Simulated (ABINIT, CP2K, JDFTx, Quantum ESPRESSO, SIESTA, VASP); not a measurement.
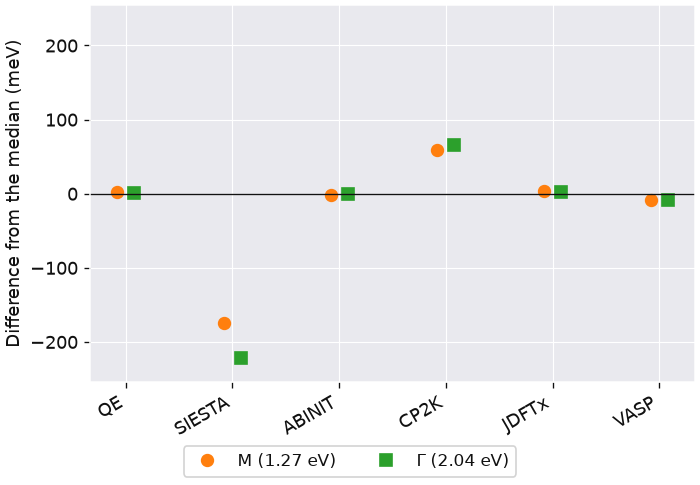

Lowest conduction level at each named k point, counted from the valence-band top at Γ, for HfS₂, space group P1 (No. 1), 3 atoms in the cell, atoms moved at random, drawn with an rms of 0.05 Å; a = 3.64 Å, b = 3.64 Å, c = 6.06 Å, α = 90.00°, β = 90.00°, γ = 120.00°. Six programs ran PBE (no spin polarisation, no spin-orbit coupling) on the same cell and 8×8×5 k mesh. The plot shows each result less the median of the plane-wave runs, which the legend gives. In reduced coordinates of the cell that was run, M is (0.5, 0, 0). The smallest gap over all k points computed is less than these values: 1.16 eV in JDFTx, from the valence top at Γ to the conduction bottom at a point off the named ones.

How well do the programs agree?

Answer. The plane-wave programs (JDFTx, Quantum ESPRESSO, VASP and ABINIT) agree within 12 meV at these points; their potentials differ as well, also in the shells treated as valence. CP2K departs by up to +66 meV (at Γ) and SIESTA departs by up to −221 meV (at Γ).

```csv
program,kind,valence electrons,M (eV),Γ (eV)
Quantum ESPRESSO,plane waves,24,1.272,2.037
SIESTA,local basis,24,1.095,1.814
ABINIT,plane waves,24,1.267,2.035
CP2K,local basis,24,1.328,2.102
JDFTx,plane waves,24,1.272,2.038
VASP,plane waves,22,1.261,2.028
```

Settings. SSSP 1.3 efficiency PBE, 816 eV cutoff, Fermi-Dirac smearing of 0.05 eV (Quantum ESPRESSO). PseudoDojo 0.4 standard (PBE files), DZP (energy shift 0.002 Ry) basis, Fermi-Dirac smearing of 0.05 eV (SIESTA 5.4.2). JTH PAW PBE v2.0, 544 eV cutoff, Fermi-Dirac smearing of 0.05 eV (ABINIT 10.8.3 (patched build)). POTENTIAL_UZH Hf GTH-PBE-q12, S GTH-PBE-q6; TZVP-MOLOPT-PBE-GTH basis, Fermi-Dirac smearing of 0.05 eV (CP2K). PseudoDojo-SR-PBE-0.5-standard, 789 eV cutoff, Fermi-Dirac smearing of 0.05 eV (JDFTx 1.7.0 (patched build)). VASP PAW PBE potentials, release 64 (Hf_pv, S), 520 eV cutoff, Fermi-Dirac smearing of 0.05 eV (VASP 6.6.1).

Spin-orbit coupling is left out, which matters for Hf. LDA, GGA and most meta-GGA functionals understate gaps. The cell is a database's computed one. CP2K and SIESTA: the basis of atomic orbitals isn't converged, which shifts gaps and empty levels.

Wall time with 3 atoms in the input: PBE single point in Quantum ESPRESSO, 4 min on one thread. Time covers all that its run computed. The hosts were shared with other jobs, which can slow a run. Quantum ESPRESSO was version 7.5.
